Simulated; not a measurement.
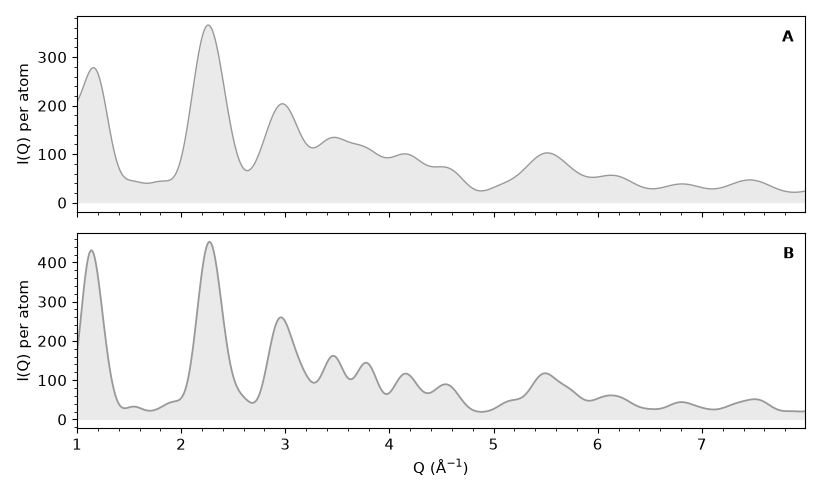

X-ray scattering of spheres cut from the crystal structure of TiCl3 (P6_3/mcm, a = 6.270 Å, b = 6.270 Å, c = 5.820 Å, α = 90.00°, β = 90.00°, γ = 120.00°), calculated atom by atom with the Debye equation (B = 0.5 Å², no relaxation of the surface). Structure used: the input geometry of an electronic-structure calculation (not necessarily at equilibrium).

### The spheres are 20 and 28 Å across. Which curve is which?

curve A: 20 Å (175 atoms); curve B: 28 Å (461 atoms). Peak widths go roughly as 2π/D, so the largest sphere has the sharpest peaks.

### Index the main peaks of the largest sphere.

Q ≈ 2.27 Å⁻¹: 111; Q ≈ 2.96 Å⁻¹: 112; Q ≈ 3.46 Å⁻¹: 300; Q ≈ 3.77 Å⁻¹: 212 + 113; Q ≈ 4.16 Å⁻¹: 302 + 221 + 310; Q ≈ 4.54 Å⁻¹: 104 + 222 + 400.

The calculation behind this (8 atoms in its input) needed 13 s (wall time) on 2 threads (processor not recorded). The program was a development build.
